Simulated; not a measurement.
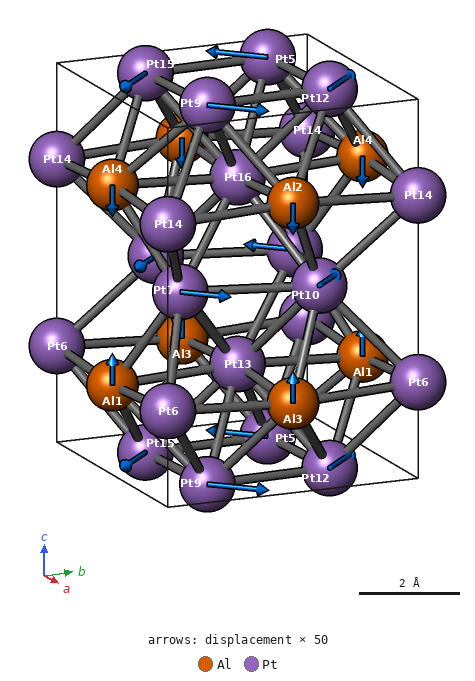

This is a relaxation of crystalline AlPt₃ (built on the database_127 type). The starting structure is drawn; blue arrows show the displacements (the part carried along by the change of the cell is left out), 50 times their true length.

A ball-and-stick model of the cell of the calculation, seen slightly off an axis.

Case: structure listed in a database for this formula (P4/mbm, No. 127).

Computed with an electronic-structure code, DFT PBE, scalar-relativistic, plane waves, PAW. Settings: plane-wave cutoff 420 eV; k-point mesh 8 × 8 × 6; occupations gaussian; smearing width 0.1 eV; no spin polarisation; cell and atoms relaxed; force threshold 0.01 eV/Å; at most 80 steps.

**Atoms of which element are displaced furthest, and by how much?**

Platinum: up to 0.027 Å, against 0.014 Å for aluminium.

**Describe the change and its energy.**

Over 4 accepted moves (5 points after the start) the energy falls by 0.4 meV per atom. The largest force component goes from 0.055 to 0.0076 eV/Å. Pressure: −0.16 GPa at the start and −0.02 GPa at the end. At 1 point the geometry stayed and the basis and grid were re-selected for the new cell (energy shift of less than 0.05 meV per atom at most each time). The largest moves relative to the cell, 0.027 Å, are those of Pt atoms. Largest moves by element: Pt 0.027 Å, Al 0.014 Å. Cell: a = b 5.522 → 5.512 Å (−0.2 %), c 7.924 → 7.946 Å (+0.3 %). Volume −0.1 %. Near-neighbour distances that change, for instance: Pt–Pt 2.939 → 2.978 Å, Al–Pt 2.778 → 2.808 Å, Pt–Pt 2.844 → 2.832 Å, Al–Pt 2.631 → 2.623 Å. The space group stays P4/mbm (No. 127).

Run time: the PBE cell relaxation behind this (16 atoms in its input) needed 3.3 min (wall time) on one thread of AMD EPYC 9B45 (Zen 5), with a peak memory of 1.5 GiB. The command was `dft run input.yaml --threads 1 --pin off --max-ram 2560MiB --backend cpu --events-out ev --progress --plain --runs-dir out`. The host was shared, and the program was a development build.
